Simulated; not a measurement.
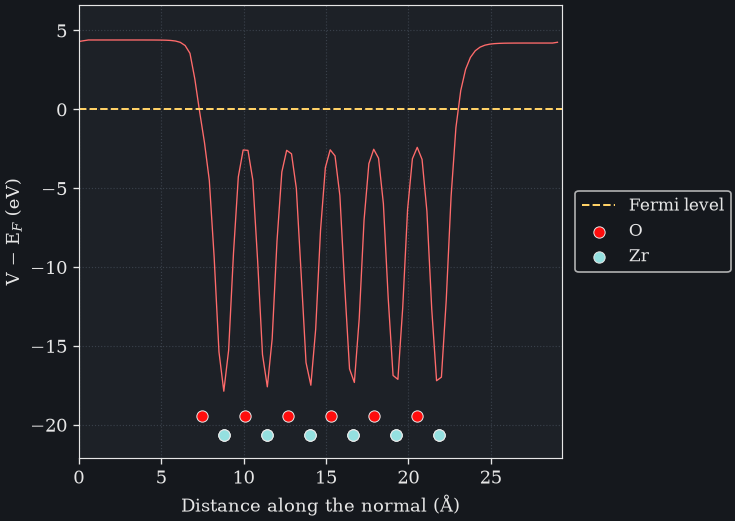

Plane-averaged electrostatic potential energy of an electron across the slab; circles at the bottom mark the heights of the atoms.

The input:

```
crystal:
  lattice:
    - [5.6503126046, 0.0, 0.0]
    - [-2.8251563023, 4.8933142549, 0.0]
    - [0.0, 0.0, 29.3422175111]
  atoms:
    - { symbol: O, position: [0.3333333333, 0.6666666667, 0.2556044034] }
    - { symbol: Zr, position: [0.6606306425, 0.0, 0.3000399664] }
    - { symbol: Zr, position: [0.0, 0.6606306425, 0.3000399664] }
    - { symbol: Zr, position: [0.3393693575, 0.3393693575, 0.3000399664] }
    - { symbol: O, position: [0.6666666667, 0.3333333333, 0.3444755294] }
    - { symbol: Zr, position: [0.0, 0.3393693575, 0.3889110924] }
    - { symbol: Zr, position: [0.6606306425, 0.6606306425, 0.3889110924] }
    - { symbol: Zr, position: [0.3393693575, 0.0, 0.3889110924] }
    - { symbol: O, position: [0.3333333333, 0.6666666667, 0.4333466555] }
    - { symbol: Zr, position: [0.6606306425, 0.0, 0.4777822185] }
    - { symbol: Zr, position: [0.0, 0.6606306425, 0.4777822185] }
    - { symbol: Zr, position: [0.3393693575, 0.3393693575, 0.4777822185] }
    - { symbol: O, position: [0.6666666667, 0.3333333333, 0.5222177815] }
    - { symbol: Zr, position: [0.0, 0.3393693575, 0.5666533445] }
    - { symbol: Zr, position: [0.6606306425, 0.6606306425, 0.5666533445] }
    - { symbol: Zr, position: [0.3393693575, 0.0, 0.5666533445] }
    - { symbol: O, position: [0.3333333333, 0.6666666667, 0.6110889076] }
    - { symbol: Zr, position: [0.6606306425, 0.0, 0.6555244706] }
    - { symbol: Zr, position: [0.0, 0.6606306425, 0.6555244706] }
    - { symbol: Zr, position: [0.3393693575, 0.3393693575, 0.6555244706] }
    - { symbol: O, position: [0.6666666667, 0.3333333333, 0.6999600336] }
    - { symbol: Zr, position: [0.0, 0.3393693575, 0.7443955966] }
    - { symbol: Zr, position: [0.6606306425, 0.6606306425, 0.7443955966] }
    - { symbol: Zr, position: [0.3393693575, 0.0, 0.7443955966] }
basis:
  ecutwfc: 420
kpoints:
  mp_grid: { grid: [6, 6, 1] }
hamiltonian:
  xc: pbe
scf:
  occupations: { method: gaussian, width: 0.1 }
output:
  forces: true
  stress: true
  eigenvalues: true
  write_density: true
  write_potential: true
  elf: true
  volumetric_format: npy
efield:
  axis: 3
  dipole_correction: true
  ramp_width: 0.04
```

Command:
```bash
dft run input.yaml --threads 2 --pin off --max-ram 5120MiB --backend cpu --events-out ev --progress --plain --runs-dir out
```

> Read off the work function of each face.

The work function is 4.20 eV at the right face and 4.39 eV at the left.

> Do the two faces differ, and what does that say about the slab's dipole?

The vacuum levels differ by 0.19 eV, so the slab carries a dipole along its normal.

> How thick are slab and vacuum?

The outermost atoms are 14.3 Å apart, which leaves 15.0 Å of vacuum in a cell 29.3 Å high.

The atoms aren't at rest in this cell (largest force 3.1 eV/Å), so the relaxed material can differ.

Time and hardware: the PBE single point behind this (24 atoms in its input) took 38 s (wall time) on 2 threads of Intel Xeon 6975P-C (Granite Rapids), with a peak memory of 1.9 GiB. The host was shared, and the program was a development build.
